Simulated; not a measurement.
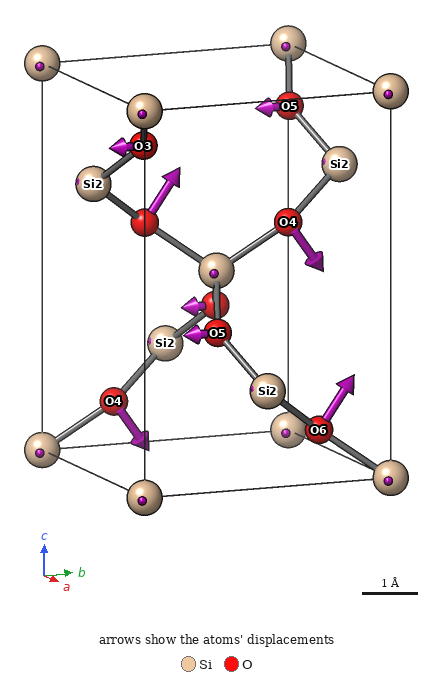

The lowest optical mode of solid SiO2, space group I-42d (No. 122), at the zone centre. Displacements are drawn as purple arrows; their common scale and sign are arbitrary. Style: ball-and-stick. Shown: the conventional cell (2 times the calculation's cell), slightly off an axis. Lengths and directions refer to the drawn axes.

Computed with DFT LDA, scalar-relativistic, plane waves, PAW. Set-up: plane-wave cutoff 420 eV; k-point mesh 8 × 8 × 8; occupations fixed; no spin polarisation.

Frequencies are those without the non-analytic (LO–TO) term.

Is this crystal at a minimum with respect to the drawn distortion?

Yes: this softest mode has a real frequency, and so have all others here. That speaks for this wave vector alone: the rest of the zone isn't judged here. This is the E mode (doubly degenerate; one member of the set is drawn) at 16.9 meV, the lowest optical level, infrared- and Raman-active by symmetry. It mainly bends the O–Si bonds; the kinetic energy is shared as O 98 %, Si 2 %. Its infrared intensity is 0.17 (D/Å)²/amu for the set.

A run of the LDA phonon calculation behind this needed 3.8 min of wall time on 2 threads of Intel Xeon Platinum 8259CL (Skylake/Cascade Lake), with a peak memory of 2.1 GiB. The host was shared with other jobs. The program was a development build.
